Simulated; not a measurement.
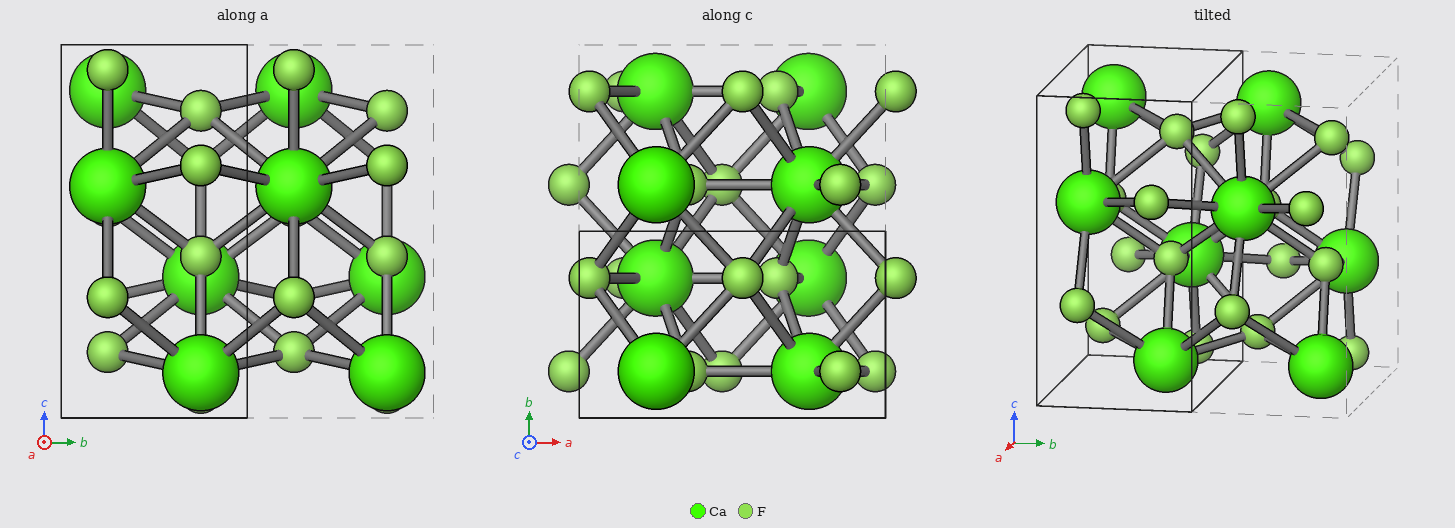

Figure: ball-and-stick view along the a axis, along the c axis and slightly off an axis. A block of 1×2×1 cells is shown, with one conventional unit cell in solid outline. Cell: a = 5.353 Å, b = 3.261 Å, c = 6.534 Å, α = 90.00°, β = 90.00°, γ = 90.00°.

- The material is CaF₂.
- Space group Pnma (No. 62), lattice primitive orthorhombic.
- Counting shared atoms by their share gives 4 Ca, 8 F, or 12 atoms.
- Each Ca has nine F at about 2.1 to 2.4 Å. F takes two kinds of site: 4c with five Ca at about 2.3 to 2.4 Å; 4c with four Ca in a distorted tetrahedral arrangement at about 2.1 to 2.2 Å.
- The bonds build a three-dimensional framework.

The initial geometry was a structure listed in the Materials Project. It was relaxed with DFT LDA, scalar-relativistic, plane waves, PAW under a constraint or pressure on the cell, so some stress remains.

At this level of theory the cell isn't at rest (compressed, at 30 GPa), so its distances can differ from those at equilibrium, the more so the softer the solid.

Time and hardware: the run behind this (12 atoms in its input) took 43 s (wall time) on 2 threads of virtual AMD Turin (Zen 5), with a peak memory of 0.58 GiB. The host was shared, and the program was a development build.
